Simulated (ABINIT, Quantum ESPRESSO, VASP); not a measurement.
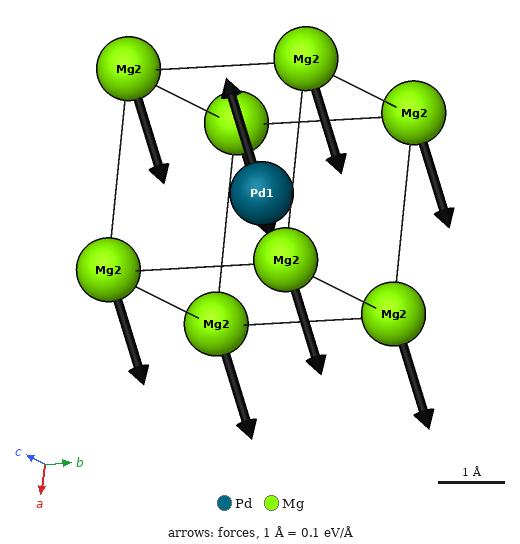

MgPd (2 atoms) with its atoms moved off their places at random, by some hundredths of an ångström. The arrows are the forces from Quantum ESPRESSO (SSSP 1.3 efficiency). The parent cell is a structure as deposited in the Crystallography Open Database.

```
Pd Mg
1.0
     3.16000    0.00000    0.00000
     0.00000    3.16000    0.00000
     0.00000    0.00000    3.16000
Pd Mg
1 1
Direct
  0.49653 0.50663 0.49912
  0.98707 0.00356 0.00154
```

The same cell was run in three programs or potential sets. Alike in all runs: functional PBE; k mesh 8 × 8 × 8 on the run's cell of 2 atoms; occupations fermi-dirac, width 0.05 eV; no spin polarisation; no spin-orbit coupling. The table gives the Cartesian components of the force on Pd1; with the net force removed, that on Mg2 is equal and opposite.

```tsv
program	Fx on Pd1 (eV/Å)	Fy on Pd1 (eV/Å)	Fz on Pd1 (eV/Å)
Quantum ESPRESSO (SSSP 1.3 efficiency)	-0.130	-0.042	0.034
VASP (PBE potentials, release 64 Pd, Mg)	?	?	?
ABINIT (JTH PAW PBE v2.0)	-0.132	-0.041	0.034
```

Question: What does VASP (PBE potentials, release 64 Pd, Mg) give?

Answer: (-0.131, -0.043, 0.034) eV/Å on Pd1. The medians of the other rows are -0.131, -0.042, 0.034 eV/Å.

Question: How well do the programs agree?

Answer: The size of the force spans 0.141 to 0.143 eV/Å. All rows lie within 0.002 eV/Å of the median force vectors. With one functional throughout, the spread comes from potentials, basis sets and numerical settings. Deviations count direction as well as size.

Wall time with 2 atoms in the input: PBE single point in Quantum ESPRESSO, 69 s on one thread of Arm Neoverse V2. The hosts were shared with other jobs. Quantum ESPRESSO was version 7.5.
